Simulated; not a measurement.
Cell and atoms:

```xyz
8
Lattice="5.6758 0.0000 0.0000 0.0000 5.6758 0.0000 0.0000 0.0000 5.6758" Properties=species:S:1:pos:R:3 pbc="T T T"
Ge    2.8379    0.0000    2.8379
Ge    1.4189    1.4189    1.4189
Ge    2.8379    2.8379    0.0000
Ge    1.4189    4.2568    4.2568
Ge    0.0000    0.0000    0.0000
Ge    4.2568    1.4189    4.2568
Ge    0.0000    2.8379    2.8379
Ge    4.2568    4.2568    1.4189
```

Q: Before looking at a picture, describe the arrangement of atoms.

A: The element is germanium. The lattice is face-centred cubic and the space group Fd-3m (No. 227). The structure is of the kind named diamond. The cell holds eight atoms. Ge is coordinated by four Ge in a tetrahedral arrangement at 2.46 Å. The bonds build a three-dimensional framework.

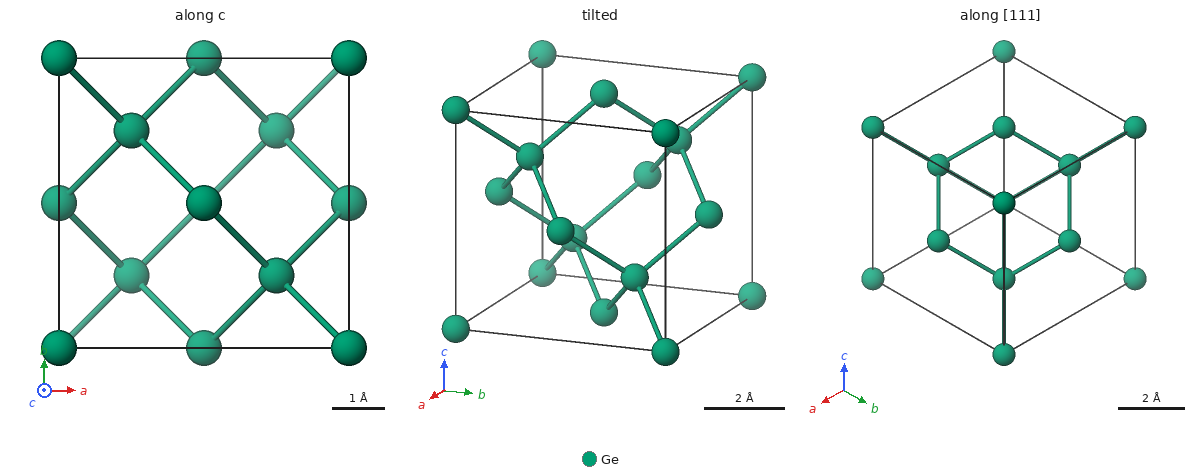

An orthographic ball-and-stick view of the structure, along the c axis, slightly off an axis and along [111]. The frame is the conventional unit cell; atoms at its boundary are shown with their periodic copies.

Origin of the cell: a measured structure from the Crystallography Open Database. Earlier steps of the study may have refined or changed the cell and positions. A calculation with the program used it as input.

Cost: a run of the PBEsol single point behind this (2 atoms in its input) took 12 s of wall time on one thread of Arm Neoverse V2, with a peak memory of 0.4 GiB. The command was `dft run input.yaml --threads 1 --pin off --max-ram 2560MiB --backend cpu --events-out ev --progress --plain --runs-dir out`. The host was shared with other jobs. The program was a development build.
